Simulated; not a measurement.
System: Si$_{2}$Mo.

The calculation's input:

```
crystal:
  lattice:
    - [4.5744403908, 0.0, 0.0]
    - [-2.2872201954, 3.9615815865, 0.0]
    - [0.0, 0.0, 6.5665572496]
  atoms:
    - { symbol: Si, position: [0.1673233707, 0.8326766293, 0.8333333333] }
    - { symbol: Si, position: [0.3220255196, 0.1610127598, 0.1666666667] }
    - { symbol: Si, position: [0.8389872402, 0.6779744804, 0.5] }
    - { symbol: Si, position: [0.8389872402, 0.1610127598, 0.8333333333] }
    - { symbol: Si, position: [0.6653532586, 0.8326766293, 0.1666666667] }
    - { symbol: Si, position: [0.1673233707, 0.3346467414, 0.5] }
    - { symbol: Mo, position: [0.5019935958, 0.0039871916, 0.5] }
    - { symbol: Mo, position: [-0.0039871916, 0.4980064042, 0.1666666667] }
    - { symbol: Mo, position: [0.5019935958, 0.4980064042, 0.8333333333] }
basis:
  ecutwfc: 420
kpoints:
  mp_grid: { grid: [12, 12, 6] }
hamiltonian:
  xc: pbesol
scf:
  occupations: { method: gaussian, width: 0.15 }
output:
  forces: true
  stress: true
  eigenvalues: true
  write_density: true
  write_potential: true
  elf: true
  volumetric_format: npy
```

Launched as:

```sh
dft run input.yaml --threads 2 --pin off --max-ram 5120MiB --backend cpu --events-out ev --progress --plain --runs-dir out
```

Below, planes, directions and counts refer to the conventional cell (a = 4.57 Å, b = 4.57 Å, c = 6.57 Å, α = 90.00°, β = 90.00°, γ = 120.00°).

Space group P3₂12; a cell that goes back to a database of computed crystals (as listed there, or changed since), not necessarily the ambient phase; computed without spin polarisation.

Theory: DFT PBEsol, scalar-relativistic, plane waves, PAW.

Question: What will maps of the valence pseudo-density and electron localisation function show?

Answer: Si–Si (2.60 Å): the density is about 0.34 e/Å³ at the midpoint; the ELF peaks at about 0.65 between the atoms.
Si–Mo (2.63 Å): ρ is about 0.4 e/Å³ halfway; the ELF peaks at about 0.75 in the valence shell of Si, 0.9 Å from its nucleus, and is about 0.40 at the midpoint.
Si–Si (2.66 Å): ρ is about 0.3 e/Å³ halfway; the ELF peaks at about 0.55 in the valence shell of Si, 0.9 Å from its nucleus, and is about 0.50 at the midpoint.
Si–Mo (2.67 Å): ρ is about 0.37 e/Å³ halfway; the ELF peaks at about 0.70 in the valence shell of Si, 0.9 Å from its nucleus, and is about 0.40 at the midpoint.

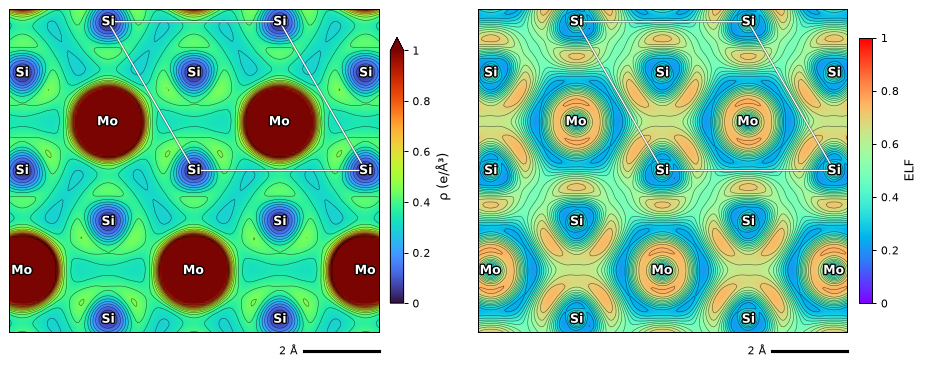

Computed valence pseudo-density and electron localisation function on the (001) plane of the conventional cell, in this order. 

In a PAW calculation such maps are meaningful between the atoms, not at the nuclei.

The PBEsol single point behind this (9 atoms in its input) took 28 s of wall time on 2 threads of Arm Neoverse V2, with a peak memory of 0.61 GiB. The host was shared with other jobs. The program was a development build.
